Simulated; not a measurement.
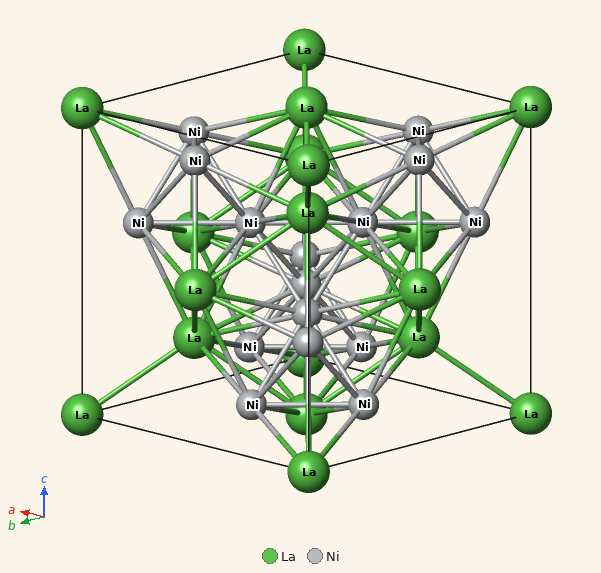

Drawn in the ball-and-stick manner and seen from a general direction. The frame is the conventional unit cell; atoms at its boundary are shown with their periodic copies.

Bonding distances used: La–La up to 3.49 Å, La–Ni up to 3.41 Å, Ni–Ni up to 2.91 Å (cut-off distances).

The composition is LaNi2.

Q: Structure type?

A: Cubic Laves phase (C15, MgCu₂ type).

Q: Give the coordination environment of Ni.

A: Six La and six Ni.

Q: Describe the bonded network.

A: The bonds build a three-dimensional framework.

The model was built from a structure as deposited in the Crystallography Open Database. The program was used for an electronic-structure calculation on it.

Cost: the run behind this (6 atoms in its input) took 9.6 s (wall time) on 2 threads (processor not recorded). The program was a development build.
